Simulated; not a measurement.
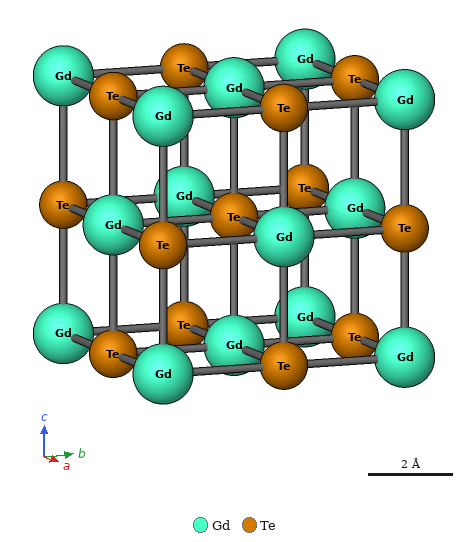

Figure 1. The structure as given in the input (ball-and-stick view of the cell 4 times as large as that of the calculation, set on its symmetry axes, seen slightly off an axis).

Run report: GdTe, single-point calculation (part 1 of 2)

System: GdTe (2 atoms in the cell).
Method: DFT, PBE, PAW with the program's default frozen-core files, scalar-relativistic.

The structure derives from a Materials Project entry. The run did not end well. It belongs to a series of runs on one base structure; here: total moment held at 1.35 μB, PAW files.

Input:
```yaml
crystal:
  lattice:
    - [0.0, 3.1129287316, 3.1129287316]
    - [3.1129287316, 0.0, 3.1129287316]
    - [3.1129287316, 3.1129287316, 0.0]
  atoms:
    - { symbol: Gd, position: [0.0, 0.0, 0.0], spin: 1.35 }
    - { symbol: Te, position: [0.5, 0.5, 0.5] }
magnetization:
  spin_polarized: true
  initial_magnetization: 1.35
  spin_locking: { lock_magnetization: hard }
kpoints:
  mp_grid: { grid: [11, 11, 11] }
scf:
  occupations: { method: fermi_dirac, width: 0.03 }
hamiltonian:
  xc: pbe
  pseudopotentials: { kind: paw }
output:
  forces: true
  stress: true
  eigenvalues: true
```

Command:
```bash
dft run input.yaml --threads 1 --pin off --max-ram 3072MiB --backend cpu --events-out ev --progress --plain --runs-dir out
```

The program's output:
```
Warning: where an SCF of this run starts from atoms to list the orders of its open shells, Gd (site 0, from 0) starts with 6.64 μB on its 4f shell, in the place of the 1.35 μB that the deck gives it: an open f shell starts with all that it can hold by Hund's first rule. To start from spheres of the given moment, type scf.initial_density.shell_occupations: []
Warning: output.stress: scf.convergence.dr2_threshold = 1e-7 eV (the SCF's general default) is looser than the 2e-10 eV advised for a printed stress (1e-10 eV for each atom of the cell: 2). What an SCF threshold leaves in a stress goes as its square root, and in the free energy as the threshold itself, and one threshold admits the most on a small cell: of the crystals measured, under no hybrid functional and no lock of the moments, on runs that ended without the residual-converged pass, on stresses that held no estimate of that error, the worst erred by over 100 MPa in a component at 1e-7 eV an atom and by under 5 at 1e-10. Set scf.convergence.dr2_threshold to 2e-10 eV or tighter. The threshold is an SCF's pass mark: one that does not reach it within its budget of iterations ends unconverged, or closes short of it on a stop that the run arms, and scf.convergence.dr2_threshold's page says what that costs each kind of run
band count auto-derived: 24 (N_el = 34.0; filled up to band 18; 22 by the electrons, moments and atoms)
Engine: dft, aarch64-unknown-linux-gnu
Pseudopotentials: kind: paw
Pseudopotential: Gd, paw, valence charge 18, recommended cutoff 420 eV (normal), Gd.paw
Pseudopotential: Te, paw, valence charge 16, recommended cutoff 420 eV (normal), Te.paw
Functional definition: PBE
  parameter kappa = 0.804
  parameter beta = 0.06672455060314922
  exchange = pbe_x(kappa = kappa, mu = beta*pi^2/3)
  correlation = pbe_c(beta = beta)
Crystal: 2 atoms, lattice volume = 60.331 Å³
Basis set: ecut = 420 eV, 1243 PW (Γ), exchange–correlation on 60×60×60 points (8 copies of the dense FFT grid, shifted against one another)
Bands: 24, of which v1, the nominal top of the filled ones, is band 17 counted from 1 (16 counted from 0)
Symmetry: 48 space group operations
Space group: Fm-3m (ITA 225), of the structure as read, at distance tolerance 3.9e-5 Å
Magnetic group: BNS 225.116 (UNI 1618), of the structure as read, at distance tolerance 3.9e-5 Å
k-points: 56 of 1331
Non-local potential: Gd, projectors of the file, l = 0: 3, l = 1: 2, l = 2: 2, l = 3: 3
Non-local potential: Te, projectors of the file, l = 0: 2, l = 1: 2, l = 2: 2, l = 3: 2
PAW form: soft (Blöchl's): semilocal exchange-correlation on the pseudo side does not see the compensation charge
PAW one-centre angular grid: Gd, 590 points (default); XC on 64 Gauss nodes
PAW one-centre angular grid: Te, 590 points (default); XC on 64 Gauss nodes
Initial density: superposition of atomic densities (chi_scale 0.1, normalization cell, long waves kept (reshape's long-wave potential 0.00 eV rms))
Starting moments: Σ|m| = 1.35 μB on 1 of 2 sites
Initial wavefunctions: pseudopotential atomic-orbital guess
Functional: x = pbe(κ = 0.804, μ = 0.2195149727645171), c = pbe(β = 0.06672455060314922)
SCF iter   1: F=—  HF=-16313.749763 eV  |F-HF|=—  |Δ(HF+E_count)|=         —  Δρ=2.99e-1 (↑2.57e-1 ↓2.99e-1)  dr2=3.62e0  dr2_m=4.25e1  M=1.350 μB ∫|m|=2.165 μB  β_m=0.30  ethr=3.10e-3  ⟨swp⟩=5.5  Hψ=11327  notcnv=0
preconditioner: auto → Kerker (q_TF=auto, 2.480 Å⁻¹)  [metal: Δε(μ)=0.006 eV  Ē_g=3.988 eV  σ=0.030 eV  W_gap=0.05  n_scr=14 (ndim 8)  ℏωp=19.1 eV  f_vac=0.000  D(μ)=14.02/eV (n_scr^D=282)]
spin=Collinear: Kerker preconditioning applied to the charge; magnetization (m = ρ↑ − ρ↓) channel mixes plain (no charge-response kernel on spin).
SCF iter   2: F=—  HF=-16312.122836 eV  |F-HF|=—  |Δ(HF+E_count)|=    1.63e0  Δρ=2.11e-1 (↑1.88e-1 ↓2.11e-1)  dr2=1.56e0  dr2_m=2.19e1  M=1.350 μB ∫|m|=2.059 μB  β_m=0.65  ethr=3.10e-3  ⟨swp⟩=3.1  Hψ=5636  notcnv=0
SCF iter   3: F=—  HF=-16310.710698 eV  |F-HF|=—  |Δ(HF+E_count)|=    1.41e0  Δρ=1.80e-2 (↑1.80e-2 ↓1.23e-2)  dr2=5.77e-1  dr2_m=8.95e-3  M=1.350 μB ∫|m|=1.838 μB  β_m=0.52  ethr=3.10e-3  ⟨swp⟩=3.8  Hψ=6542  notcnv=0  defer=1
SCF iter   4: F=—  HF=-16310.404150 eV  |F-HF|=—  |Δ(HF+E_count)|=   3.07e-1  Δρ=3.32e-3 (↑3.32e-3 ↓2.29e-3)  dr2=2.75e-2  dr2_m=5.93e-4  M=1.350 μB ∫|m|=1.828 μB  β_m=0.76  ethr=1.70e-3  ⟨swp⟩=3.6  Hψ=6802  notcnv=0  defer=5
SCF iter   5: F=—  HF=-16310.398335 eV  |F-HF|=—  |Δ(HF+E_count)|=   5.82e-3  Δρ=1.73e-3 (↑1.73e-3 ↓1.38e-3)  dr2=8.41e-3  dr2_m=1.00e-4  M=1.350 μB ∫|m|=1.819 μB  β_m=0.88  ethr=8.10e-5  ⟨swp⟩=2.5  Hψ=5340  notcnv=0
SCF iter   6: F=—  HF=-16310.401237 eV  |F-HF|=—  |Δ(HF+E_count)|=   2.90e-3  Δρ=1.28e-3 (↑1.28e-3 ↓1.00e-3)  dr2=2.56e-3  dr2_m=1.42e-5  M=1.350 μB ∫|m|=1.811 μB  β_m=0.94  ethr=2.47e-5  ⟨swp⟩=2.2  Hψ=5409  notcnv=0
SCF iter   7: F=—  HF=-16310.403832 eV  |F-HF|=—  |Δ(HF+E_count)|=   2.59e-3  Δρ=8.30e-4 (↑8.30e-4 ↓4.33e-4)  dr2=8.09e-4  dr2_m=2.63e-5  M=1.350 μB ∫|m|=1.807 μB  β_m=0.86  ethr=7.54e-6  ⟨swp⟩=2.3  Hψ=5082  notcnv=0
SCF iter   8: F=—  HF=-16310.404186 eV  |F-HF|=—  |Δ(HF+E_count)|=   3.54e-4  Δρ=2.65e-4 (↑2.65e-4 ↓9.18e-5)  dr2=7.48e-5  dr2_m=5.12e-6  M=1.350 μB ∫|m|=1.805 μB  β_m=0.93  ethr=2.38e-6  ⟨swp⟩=2.0  Hψ=5050  notcnv=0
SCF iter   9: F=—  HF=-16310.404281 eV  |F-HF|=—  |Δ(HF+E_count)|=   9.51e-5  Δρ=6.66e-5 (↑6.66e-5 ↓2.35e-5)  dr2=4.59e-6  dr2_m=3.23e-7  M=1.350 μB ∫|m|=1.804 μB  β_m=0.97  ethr=2.20e-7  ⟨swp⟩=2.0  Hψ=5605  notcnv=0
SCF iter  10: F=—  HF=-16310.404289 eV  |F-HF|=—  |Δ(HF+E_count)|=         —  Δρ=1.28e-5 (↑1.28e-5 ↓8.44e-6)  dr2=3.56e-7  dr2_m=3.91e-9  M=1.350 μB ∫|m|=1.804 μB  β_m=1.00  ethr=1.35e-8  ⟨swp⟩=2.0  Hψ=4906  notcnv=0
Mixer restart at iter 10: flushing history
SCF iter  11: F=—  HF=-16324.965457 eV  |F-HF|=—  |Δ(HF+E_count)|=         —  Δρ=2.91e-1 (↑2.83e-1 ↓2.91e-1)  dr2=2.70e0  dr2_m=4.53e1  M=1.350 μB ∫|m|=10.083 μB  β_m=1.00  ethr=1.47e-4  ⟨swp⟩=5.7  Hψ=8732  notcnv=0  defer=2
Mixer restart at iter 11: flushing history
SCF iter  12: F=—  HF=-16311.829409 eV  |F-HF|=—  |Δ(HF+E_count)|=    1.31e1  Δρ=2.50e-1 (↑2.50e-1 ↓2.46e-1)  dr2=1.64e0  dr2_m=3.39e1  M=1.350 μB ∫|m|=2.884 μB  β_m=0.97  ethr=1.47e-4  ⟨swp⟩=4.7  Hψ=9100  notcnv=0  defer=75
SCF iter  13: F=—  HF=-16310.370564 eV  |F-HF|=—  |Δ(HF+E_count)|=    1.46e0  Δρ=4.60e-2 (↑3.75e-2 ↓4.60e-2)  dr2=1.23e-1  dr2_m=9.48e-1  M=1.350 μB ∫|m|=1.953 μB  β_m=0.98  ethr=1.47e-4  ⟨swp⟩=4.4  Hψ=8774  notcnv=0  defer=2
SCF iter  14: F=—  HF=-16310.517578 eV  |F-HF|=—  |Δ(HF+E_count)|=   1.47e-1  Δρ=9.06e-3 (↑9.06e-3 ↓5.18e-3)  dr2=1.16e-1  dr2_m=3.43e-3  M=1.350 μB ∫|m|=1.779 μB  β_m=0.80  ethr=1.47e-4  ⟨swp⟩=4.5  Hψ=7737  notcnv=0  defer=85
SCF iter  15: F=—  HF=-16310.389643 eV  |F-HF|=—  |Δ(HF+E_count)|=   1.28e-1  Δρ=5.54e-3 (↑5.54e-3 ↓2.86e-3)  dr2=2.60e-2  dr2_m=2.40e-3  M=1.350 μB ∫|m|=1.787 μB  β_m=0.74  ethr=1.47e-4  ⟨swp⟩=3.9  Hψ=7398  notcnv=0  defer=32
SCF iter  16: F=—  HF=-16310.396138 eV  |F-HF|=—  |Δ(HF+E_count)|=   6.50e-3  Δρ=2.12e-3 (↑2.12e-3 ↓1.49e-3)  dr2=5.84e-3  dr2_m=1.47e-4  M=1.350 μB ∫|m|=1.792 μB  β_m=0.87  ethr=7.66e-5  ⟨swp⟩=3.0  Hψ=5877  notcnv=0  defer=14
SCF iter  17: F=—  HF=-16310.402742 eV  |F-HF|=—  |Δ(HF+E_count)|=   6.60e-3  Δρ=1.26e-3 (↑1.26e-3 ↓8.42e-4)  dr2=2.70e-3  dr2_m=2.75e-5  M=1.350 μB ∫|m|=1.798 μB  β_m=0.94  ethr=1.72e-5  ⟨swp⟩=2.0  Hψ=5138  notcnv=0  defer=14
SCF iter  18: F=—  HF=-16310.404291 eV  |F-HF|=—  |Δ(HF+E_count)|=   1.55e-3  Δρ=3.23e-4 (↑3.23e-4 ↓1.41e-4)  dr2=1.74e-4  dr2_m=1.43e-5  M=1.350 μB ∫|m|=1.803 μB  β_m=0.97  ethr=7.95e-6  ⟨swp⟩=2.2  Hψ=5396  notcnv=0  defer=14
SCF iter  19: F=—  HF=-16310.404289 eV  |F-HF|=—  |Δ(HF+E_count)|=   1.93e-6  Δρ=5.18e-5 (↑4.64e-5 ↓5.18e-5)  dr2=1.12e-5  dr2_m=3.72e-8  M=1.350 μB ∫|m|=1.804 μB  β_m=0.98  ethr=5.11e-7  ⟨swp⟩=2.1  Hψ=5468  notcnv=0  defer=3
SCF iter  20: F=—  HF=-16310.404288 eV  |F-HF|=—  |Δ(HF+E_count)|=   8.19e-7  Δρ=2.43e-5 (↑2.43e-5 ↓1.35e-5)  dr2=8.50e-7  dr2_m=6.80e-8  M=1.350 μB ∫|m|=1.804 μB  β_m=0.99  ethr=3.30e-8  ⟨swp⟩=2.0  Hψ=3973  notcnv=0  defer=3
SCF iter  21: F=—  HF=-16310.404289 eV  |F-HF|=—  |Δ(HF+E_count)|=         —  Δρ=8.22e-6 (↑8.22e-6 ↓5.70e-6)  dr2=1.13e-7  dr2_m=1.39e-9  M=1.350 μB ∫|m|=1.804 μB  ethr=2.50e-9  ⟨swp⟩=2.0  Hψ=4481  notcnv=0  defer=3
Mixer restart at iter 21: flushing history
SCF iter  22: F=—  HF=-16310.404289 eV  |F-HF|=—  |Δ(HF+E_count)|=         —  Δρ=1.33e-5 (↑1.33e-5 ↓8.70e-6)  dr2=3.75e-7  dr2_m=4.27e-9  M=1.350 μB ∫|m|=1.804 μB  β_m=0.99  ethr=1.05e-9  ⟨swp⟩=6.9  Hψ=11440  notcnv=0
SCF iter  23: F=—  HF=-16310.404290 eV  |F-HF|=—  |Δ(HF+E_count)|=   4.72e-8  Δρ=4.36e-6 (↑4.36e-6 ↓4.02e-6)  dr2=6.08e-8  dr2_m=2.14e-10  M=1.350 μB ∫|m|=1.804 μB  β_m=1.00  ethr=1.05e-9  ⟨swp⟩=2.0  Hψ=4876  notcnv=0
SCF iter  24: F=—  HF=-16310.404290 eV  |F-HF|=—  |Δ(HF+E_count)|=   1.98e-8  Δρ=8.90e-6 (↑8.90e-6 ↓5.33e-6)  dr2=1.35e-7  dr2_m=2.36e-9  M=1.350 μB ∫|m|=1.804 μB  β_m=0.75  ethr=1.79e-10  ⟨swp⟩=2.1  Hψ=4782  notcnv=0
SCF iter  25: F=—  HF=-16310.404289 eV  |F-HF|=—  |Δ(HF+E_count)|=   6.27e-8  Δρ=1.85e-6 (↑1.85e-6 ↓1.55e-6)  dr2=5.38e-9  dr2_m=2.95e-11  M=1.350 μB ∫|m|=1.804 μB  β_m=0.88  ethr=1.79e-10  ⟨swp⟩=2.0  Hψ=4767  notcnv=0
SCF iter  26: F=-16310.404289 eV  HF=-16310.404289 eV  |F-HF|=1.05e-8  |Δ(HF+E_count)|=   5.60e-9  Δρ=2.48e-6 (↑2.48e-6 ↓1.45e-6)  dr2=8.84e-9  dr2_m=1.66e-10  M=1.350 μB ∫|m|=1.804 μB  ethr=1.58e-11  ⟨swp⟩=1.1  Hψ=7820  notcnv=0
SCF 1 converged in 26 iterations: F = -16310.404289 eV  dr2 = 8.84e-9
  greatest PAW one-centre occupation: 0.998 electrons in one spin orbital (limit 2), on the Te atom at site 1 (counted from 0), in its partial waves of l = 2
Symmetry: 16 space group operations
```

The run behind this (2 atoms in its input) was stopped at its time limit after 13 min of wall time on one thread of Arm Neoverse V2, with a peak memory of 2.6 GiB. The host was shared, and the program was a development build.
